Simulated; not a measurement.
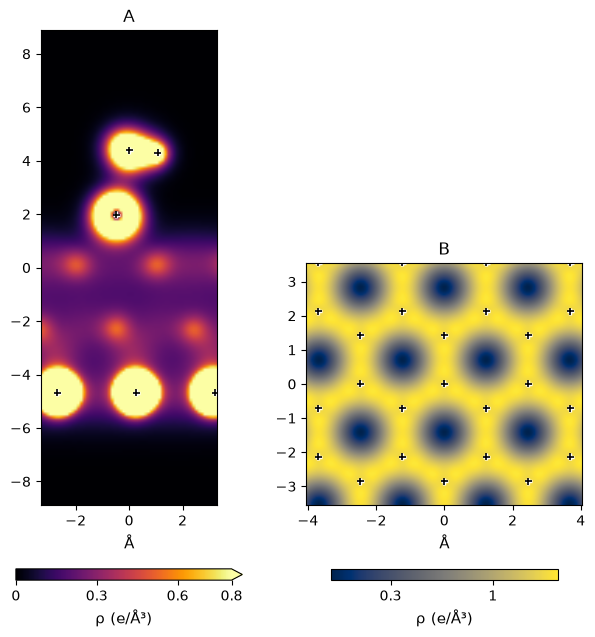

The valence charge density (pseudo) of 2 systems, each on a plane through atoms (crosses mark nuclei in the plane).

Level of theory: DFT PBE+D3(BJ), scalar-relativistic, plane waves, PAW.

System 1: C, the (001) plane of the conventional cell. Space group R-3m; a structure from a database of computed crystals, not necessarily the ambient phase.

System 2: Ta₁₂H₃CCl (slab), the (100) plane of the calculation cell, a cut from vacuum to vacuum. 

```
Ta C Cl H
1.0
     5.91368    0.00000    0.00000
    -2.95684    5.12140    0.00000
     0.00000    0.00000   24.97630
Ta C Cl H
12 1 1 3
Direct
  0.33333 0.16667 0.32030
  0.33333 0.66667 0.32030
  0.83333 0.16667 0.32030
  0.83333 0.66667 0.32030
  0.58547 0.41747 0.41541
  0.58536 0.91757 0.41549
  0.08428 0.41675 0.41649
  0.08245 0.91523 0.41460
  0.07932 0.67220 0.51212
  0.07741 0.15373 0.51180
  0.59609 0.67168 0.51218
  0.58839 0.16943 0.50858
  0.28679 0.59799 0.68389
  0.26410 0.50677 0.58711
  0.30787 0.79064 0.67985
  0.09754 0.43626 0.69563
  0.45992 0.58462 0.69259
```

Q: Match each panel to its system.

A: Panel A is system 2, Ta₁₂H₃CCl: the plane holds Ta, C, Cl and H. C–H (1.09 Å): ρ at the midpoint is about 2 e/Å³. Panel B is system 1, C: the plane holds C. C–C (1.42 Å): ρ is about 2 e/Å³ halfway.

Wall times: PBE+D3(BJ) cell relaxation (4 atoms), 2.7 min on one thread of Intel Xeon 6975P-C (Granite Rapids); PBE+D3(BJ) relaxation (17 atoms), 11 min on 4 threads of Intel Xeon at 2.5 GHz (Skylake/Cascade Lake). Each time covers all that its run computed. The hosts were shared, and the program was a development build.
